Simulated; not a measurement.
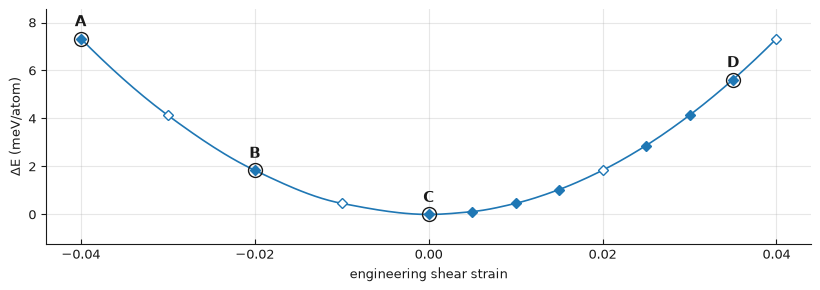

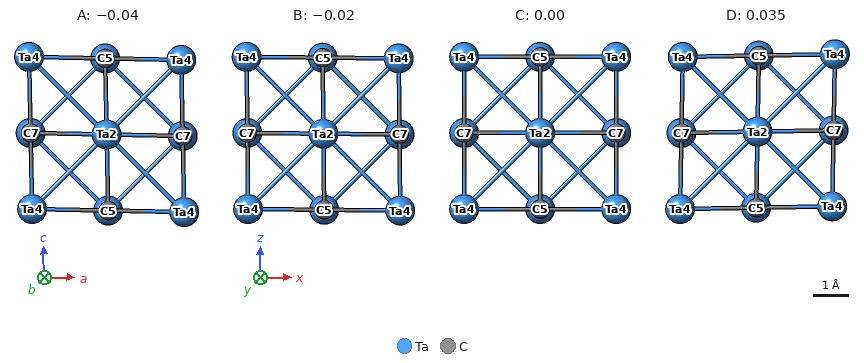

A scan of crystalline Ta4C3 (Pm-3m): the cell is strained in shear in the xz plane, with the atoms kept at their fractional coordinates. x, y and z are the Cartesian axes of the input. The lettered frames are marked on the plot. Hollow markers are points alike by symmetry, not computed again. The picture is a ball-and-stick view of the cell of the calculation, seen along the b axis.

The calculation used an electronic-structure code, DFT PBEsol, scalar-relativistic, plane waves, PAW. Set-up: plane-wave cutoff 420 eV; k-point mesh 10 × 10 × 10; occupations gaussian; smearing width 0.15 eV; no spin polarisation. Energies (free energies at the smearing named) are counted from the relaxed crystal.

Q: What does the scan show?

A: The lowest computed point lies at the strain 0.00 (0.00 meV/atom). At the ends of the scan the energy is 7.33 meV/atom (−0.04) and 7.33 meV/atom (0.04). The curvature at zero strain, (1/V) d²E/dε², is about 120 GPa; it is C₅₅ with clamped ions. The distortion takes the space group from Pm-3m to Cmmm. At the strain −0.04 the cell of the drawing goes a 4.403 → 4.403 Å, c 4.403 → 4.403 Å, β 90.0° → 92.3°.

The computed points:

| engineering shear strain | ΔE (meV/atom) |
| --- | --- |
| −0.040 | 7.33 |
| −0.030 | 4.13 |
| −0.020 | 1.84 |
| −0.010 | 0.46 |
| 0.000 | 0.00 |
| 0.005 | 0.12 |
| 0.010 | 0.46 |
| 0.015 | 1.04 |
| 0.020 | 1.84 |
| 0.025 | 2.87 |
| 0.030 | 4.13 |
| 0.035 | 5.62 |
| 0.040 | 7.33 |

Points that are alike by symmetry were computed once.

Timing: 9 of the runs behind this (PBEsol single point; inputs of 7 atoms) needed 7 to 34 s of wall time each (median 24 s), on 2 threads of Intel Xeon Platinum 8259CL (Skylake/Cascade Lake). Launch command: `dft run input.yaml --threads 2 --pin off --max-ram 5120MiB --backend cpu --events-out ev --progress --plain --runs-dir out`. The hosts were shared, and the program was a development build.
